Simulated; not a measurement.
System: zincblende ZnS, space group F-43m, 2 atoms in the primitive cell, in a cell relaxed beforehand; cubic a = 5.356 Å. Here the cell is stretched along z by ±0.5 %, with x and y held, and the atoms are carried along without relaxing. Computed with an electronic-structure code: PBEsol, all-electron LAPW, no spin polarisation, no spin-orbit coupling, 8×8×8 k mesh, fixed occupations.

Unstrained, the conduction levels that are followed lie 2.09 eV (Γ) and 3.17 eV (X) above the valence top at Γ.

How will the band edges respond?

Answer. For each 1 % of strain: −43 meV at Γ, +59 meV at X [001] and +6 meV at X [100]/[010]. For the X levels E[001] − E[100] = Ξu (εzz − εxx), and the splitting is +53 meV for 1 %, so Ξu = 5.3 eV. The threefold valence top splits at 36 meV for each 1 % of strain; under tension the single level lies below the pair. With E(single) − E(pair) = 3b (εzz − εxx), b = −1.21 eV.

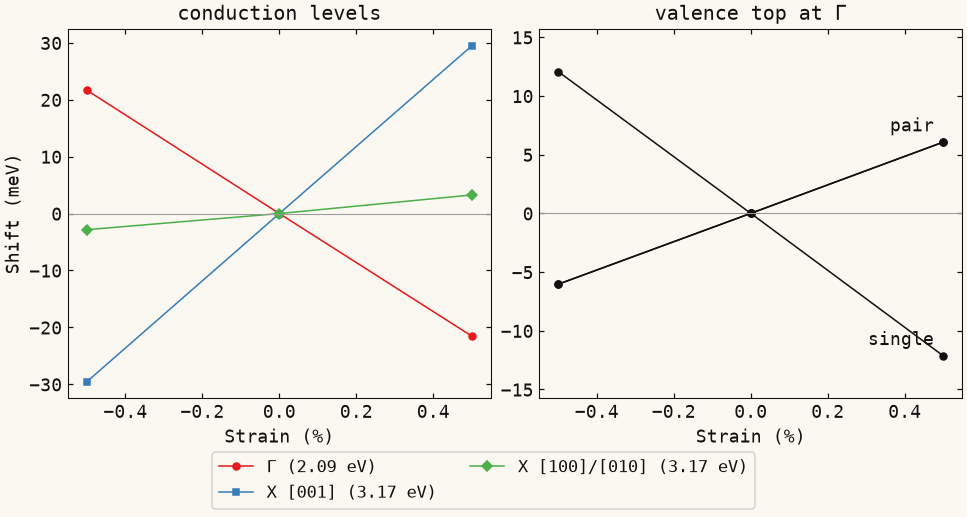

Shifts of the lowest conduction level at the points named, against the centre of the valence top at Γ (unstrained energies in the legend), and the splitting of that top about its centre. Directions are on the cubic axes.

LDA, GGA and most meta-GGA functionals understate gaps. Spin-orbit coupling, left out here, splits this threefold top even without strain.

Cost: 3 timed runs behind this (inputs of 2 atoms) took 17 to 31 s of wall time each, on one thread of Arm Neoverse V1. Launch command: `dft run input.yaml --threads 1 --pin off --max-ram 3072MiB --backend cpu --events-out ev --progress --plain --runs-dir out`. The hosts were shared with other jobs. The program was a development build.
